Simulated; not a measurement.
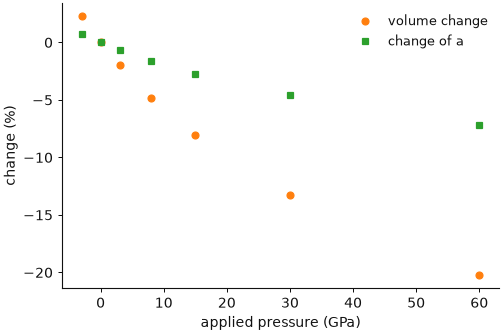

The picture above shows the volume change and change of a against applied pressure for AgPd, space group R-3m (No. 166).

Structure:
```xyz
2
Lattice="1.4124 0.8155 4.6172 -1.4124 0.8155 4.6172 0.0000 -1.6309 4.6172" Properties=species:S:1:pos:R:3 pbc="T T T"
Ag    0.0000    0.0000    0.0000
Pd    0.0000    0.0000    6.9258
```

Computed with an electronic-structure code: volume, enthalpy and cell of a crystal along a series of hydrostatic pressures at zero temperature, keeping its symmetry; changes are against the given cell; the k mesh follows the cell and the gap; plane waves with PAW datasets, Γ-centred k mesh. Level: r2SCAN, no spin polarisation.

```
                        setting     value
                    wave cutoff    500 eV
                    occupations  Gaussian
        k mesh at zero pressure  18×18×18
smearing width at zero pressure    0.1 eV
```

The change of b equals the change of a; the change of c equals the change of a.

Read off the course of the volume change.

Answer. It falls from 2.31 % at applied pressure −3 GPa to −20.26 % at 60 GPa.

How does the change of a vary with applied pressure?

Answer. It falls from 0.72 % at applied pressure −3 GPa to −7.19 % at 60 GPa.

Is there a gap?

Answer. No, the levels on the k mesh show a metal at every point.

Cost: 7 timed runs behind this (inputs of 2 atoms) took 68 to 91 s of wall time each (median 81 s), on one thread (processor not recorded). Of these: r2SCAN cell relaxation, 82 s. The program was a development build.
